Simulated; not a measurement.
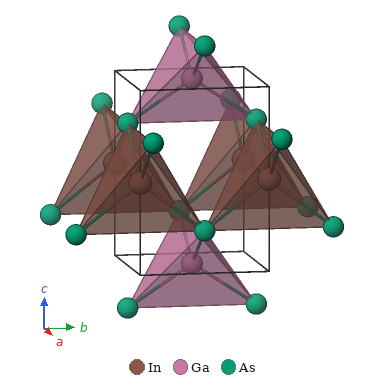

System: a slab cut from InGaAs₂ (slab content In₂Ga₂As₄), space group P-4m2 (No. 115). The picture shows the bulk cell.

The given structure:
```yaml
crystal:
  lattice:
    - [4.20908, 0.00000, 0.00000]
    - [0.00000, 4.20908, 0.00000]
    - [0.00000, 0.00000, 5.99974]
  atoms:
    - { symbol: In, position: [0.00000, 0.00000, 0.50000] }
    - { symbol: Ga, position: [0.50000, 0.50000, 0.00000] }
    - { symbol: As, position: [0.50000, 0.00000, 0.76927] }
    - { symbol: As, position: [0.00000, 0.50000, 0.23073] }
```

Computed with an electronic-structure code: spacing and rumpling of the atomic planes of a slab cut from the relaxed bulk cell along the Miller plane (conventional indices), bottom to top, after all atoms relax, plane waves with PAW datasets, Γ-centred k mesh. Level: PBE, no spin polarisation.

- space group in which the indices count: 115
- Miller index h: 0
- Miller index k: 0
- Miller index l: 1
- top plane: As
- bottom plane: Ga
- planes: 8
- surface cell: (1, 1)
- slab thickness as cut: 10.62 Å
- vacuum: 15 Å
- surface area: 17.72 Å²
- surface a: 4.209 Å
- surface b: 4.209 Å
- surface angle: 90 °
- slab atoms: 8
- wave cutoff: 420 eV
- k mesh: 8×8×1
- occupations: Gaussian
- smearing width: 0.1 eV
- boundary: dipole corrected

What does the calculation give for the spacing change of each pair of planes? The cases: 1–2; 2–3; 3–4; 4–5; 5–6; 6–7; 7–8.

The least value, −0.027 Å, is that of 5–6, and the largest, 0.103 Å, that of 1–2.

```tsv
pair of planes	spacing change (Å)	spacing to next (Å)	content of the two planes
1–2	0.103	1.487	Ga and As
2–3	0.024	1.639	As and In
3–4	-0.010	1.606	In and As
4–5	0.024	1.408	As and Ga
5–6	-0.027	1.357	Ga and As
6–7	0.064	1.679	As and In
7–8	0.002	1.618	In and As
```

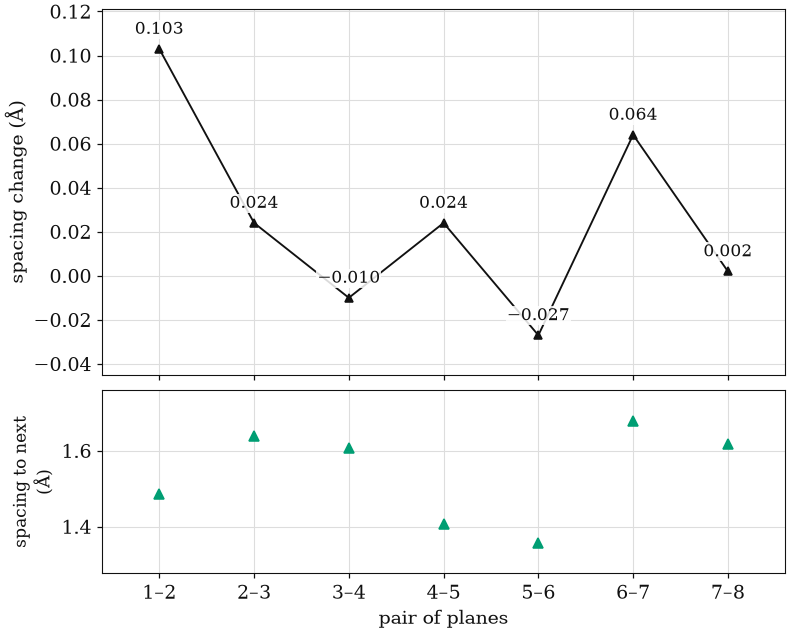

Note: the gap is small or closes, and spin-orbit coupling could change it; xc potential rough in thin density.

Wall time of the runs: PBE single point (2 runs, 4 to 8 atoms), 20 to 54 s each; PBE cell relaxation (4 atoms), 80 s; PBE relaxation (8 atoms), 3.6 min. They ran on one thread of Arm Neoverse V2 or Intel Xeon 6975P-C (Granite Rapids). Launch command: `dft run input.yaml --threads 1 --pin off --max-ram 2560MiB --backend cpu --events-out ev --progress --plain --runs-dir out`. Each time covers all that its run computed. The hosts were shared with other jobs. The program was a development build.
